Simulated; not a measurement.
Convergence test: the k-point mesh is varied and all else is held.
- system: TaRu (Pm-3m, 2 atoms in the cell)
- method: unnamed code, DFT r2SCAN, scalar-relativistic, plane waves, PAW; cutoff 500 eV, Gaussian smearing of 0.1 eV
ΔE is the free energy less its value at the densest setting, 22×22×22.
Dashed lines or grey bands mark the tolerance: 1 meV/atom.
On logarithmic panels, open markers lie below the reference value and filled ones above.
Values: 1×1×1, 2×2×2, 4×4×4, 6×6×6, 8×8×8, 10×10×10, 12×12×12, 14×14×14, 16×16×16, 18×18×18 and 22×22×22.

How do the results converge (to 1 meV/atom)?

The free energy is within 1 meV/atom of the densest setting's value from 12×12×12 on. The agreement at 8×8×8 is by chance. It is off by 3800 meV/atom at 1×1×1, 5.1 meV/atom at 6×6×6 and 2.9 meV/atom at 10×10×10. The system is metallic at this level.

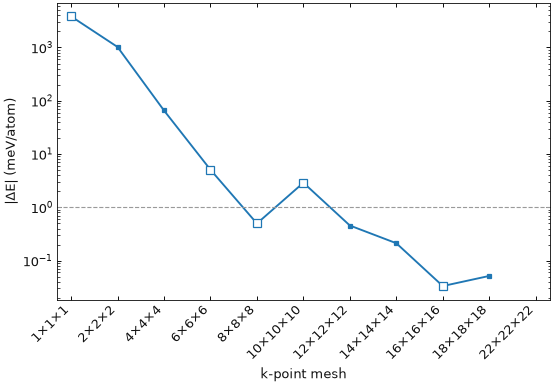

Timing: 11 timed runs behind this (r2SCAN single point; inputs of 2 atoms) needed 1.1 to 29 s of wall time each (median 3.9 s), on 2 threads (processor not recorded). The program was a development build.
